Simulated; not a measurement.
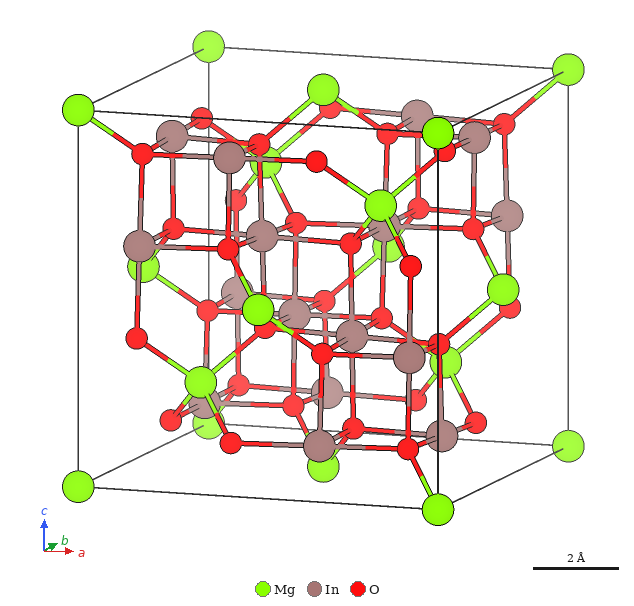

Drawn in the ball-and-stick manner and seen slightly off an axis. The parallelepiped is the conventional unit cell.

MgIn2O4, spinel, space group Fd-3m (No. 227), a = 9.050 Å, b = 9.050 Å, c = 9.050 Å, α = 90.00°, β = 90.00°, γ = 90.00°. The cell started as a structure listed in the Materials Project. Earlier steps of the study may have refined or changed the cell and positions. It was run through an electronic-structure code as a DFT input.

This one geometry was computed with an electronic-structure code (DFT, plane waves, PAW) at three levels of theory: PBE, r2SCAN and PBEsol.

Question: Which level gives the highest pressure at this volume, and what does that say about its equilibrium volume?

Answer: Highest: PBE (0.0 GPa), which points to the largest equilibrium volume. Lowest, with the smallest volume: r2SCAN (-5.4 GPa). Levels within 0.5 GPa of each other can't be told apart.

Question: How does the band gap change with the level of theory?

Answer: PBEsol: a gap of 1.75 eV, direct; PBE: a gap of 1.85 eV, direct; r2SCAN: a gap of 2.40 eV, direct.

Question: Collect the results in a table.

Answer:
| level | cutoff (eV) | k-mesh of the run's cell | gap (eV) | pressure (GPa) |
| --- | --- | --- | --- | --- |
| PBE | 420 | 6×6×6 | 1.85 | 0.0 |
| r2SCAN | 500 | 6×6×6 | 2.40 | -5.4 |
| PBEsol | 420 | 6×6×6 | 1.75 | -4.9 |

Gaps are taken on the k-mesh or band path of each run.

Wall times with 14 atoms in the input: PBEsol single point, 32 s; PBE single point, 34 s; r2SCAN single point, 53 s. They ran on 4 threads of AMD EPYC (Zen 3). Launch command: `dft run input.yaml --threads 4 --pin off --max-ram 10240MiB --backend cpu --events-out ev --progress --plain --runs-dir out`. Each time covers all that its run computed. The hosts were shared, and the program was a development build.
